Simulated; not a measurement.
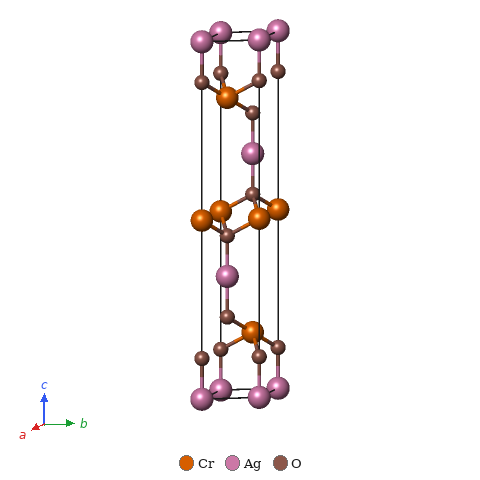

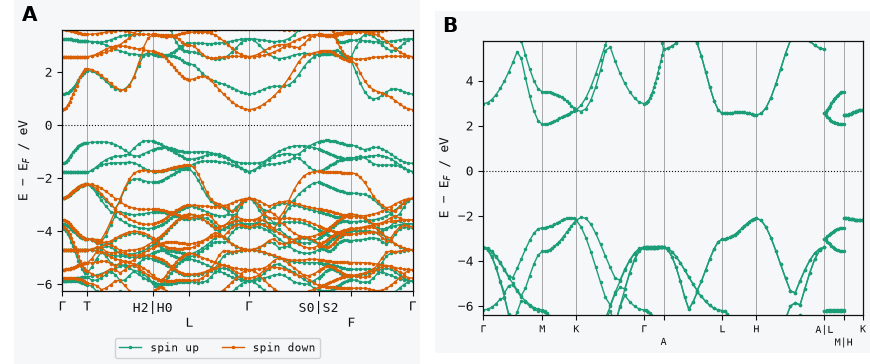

The first picture shows a structure, the second two computed band structures of different materials (energies from the Fermi level, put mid-gap where there is a gap). The structure was calculated with DFT r2SCAN, scalar-relativistic, plane waves, PAW, spin-polarised.

### Which plot belongs to the structure shown?

A. The structure is CrAgO₂, space group R-3m (No. 166), 4 atoms in the cell, and the calculation gives a gap of 1.2 eV. The other plot: B is BN, space group P6_3/mmc (No. 194), 4 atoms in the cell (PBEsol, gap 4.1 eV).

Cost: of two timed runs behind this, the shorter needed 66 s of wall time and the longer 4.3 min, on one thread of Intel Xeon Platinum 8259CL (Skylake/Cascade Lake). Shared hosts; development build.
